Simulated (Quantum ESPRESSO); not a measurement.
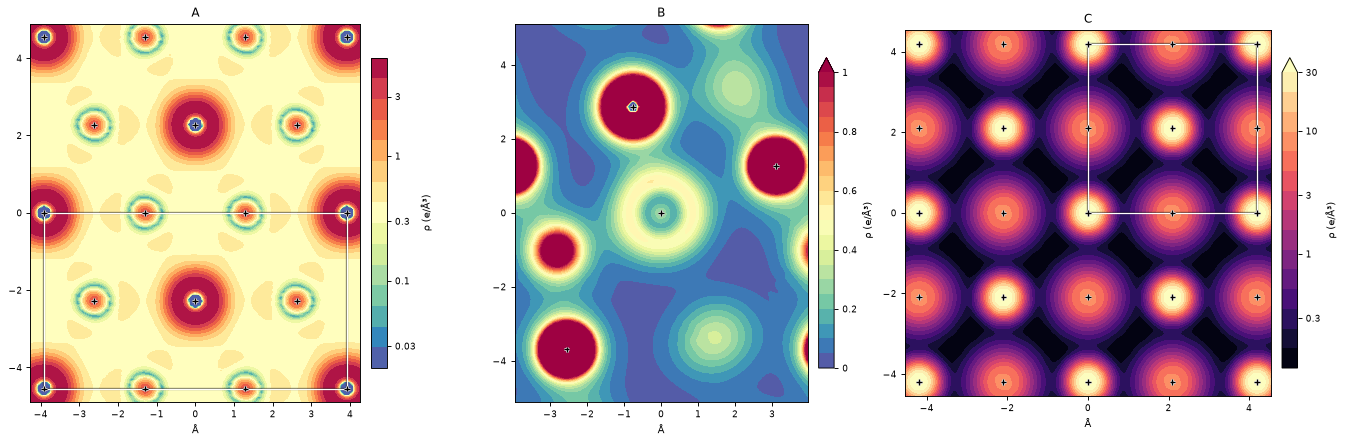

The valence electron density of 3 systems, each on a plane through atoms (crosses mark nuclei in the plane).

All numbers below come from Quantum ESPRESSO, Kohn-Sham DFT of a periodic cell, PBEsol, GBRV 1.5 PBEsol.

System 1: ZnCdTe, the (011̄) plane of the conventional cell. Space group Cc; a cell that goes back to a database of computed crystals (as listed there, or changed since), not necessarily the ambient phase; computed pressure about −4 GPa in this cell.

```
Te Cd Zn
1.0
     7.22080    0.00000    0.00000
     0.00000    7.31426    0.00000
    -3.11474    0.00000    6.11573
Te Cd Zn
4 4 4
Cartesian
  0.0005 2.7725 4.7604
  3.6109 6.4296 4.7604
  1.5578 4.5418 1.7026
  5.1682 0.8847 1.7026
  0.7986 6.7434 3.5427
  4.4090 3.0863 3.5427
  2.3559 0.5709 0.4849
  5.9663 4.2280 0.4849
  1.0556 1.9558 2.3994
  4.6660 5.6129 2.3994
  -0.5018 5.3585 5.4573
  3.1086 1.7014 5.4573
```

System 2: Si2W, the (11̄0) plane of the conventional cell. Space group I4/mmm.

```
W Si
1.0
     3.21380    0.00000    0.00000
     0.00000    3.21380    0.00000
     0.00000    0.00000    7.82990
W Si
2 4
Direct
  0.00000 0.00000 0.00000
  0.50000 0.50000 0.50000
  0.00000 0.00000 0.66530
  0.50000 0.50000 0.16530
  0.00000 0.00000 0.33470
  0.50000 0.50000 0.83470
```

System 3: MgO, the (100) plane of the conventional cell. Space group Fm-3m; a cell that goes back to a database of computed crystals (as listed there, or changed since), not necessarily the ambient phase; computed pressure about 2 GPa in this cell.

```
Mg O
1.0
     4.19400    0.00000    0.00000
     0.00000    4.19400    0.00000
     0.00000    0.00000    4.19400
Mg O
4 4
Cartesian
  0.0000 0.0000 0.0000
  2.0970 2.0970 0.0000
  2.0970 0.0000 2.0970
  0.0000 2.0970 2.0970
  2.0970 0.0000 0.0000
  0.0000 2.0970 0.0000
  0.0000 0.0000 2.0970
  2.0970 2.0970 2.0970
```

Which map belongs to which system?

Panel A is system 2, Si2W: the plane holds W and Si. Si–W (2.62 Å): ρ is about 0.43 e/Å³ halfway. Panel B is system 1, ZnCdTe: the plane holds Te, Cd and Zn. Cd–Te (2.97 Å): the density is about 0.27 e/Å³ at the midpoint. Panel C is system 3, MgO: the plane holds Mg and O. Mg–O (2.10 Å): the density is about 0.34 e/Å³ at the midpoint.

Timing: 3 timed runs behind this (PBEsol single point; inputs of 2 to 6 atoms) took 7.8 s to 4.5 min of wall time each, on 2 MPI ranks of AMD EPYC 7R43 (Zen 3) or Arm Neoverse V2. The hosts were shared, so the times are rough. Quantum ESPRESSO was version 7.5.
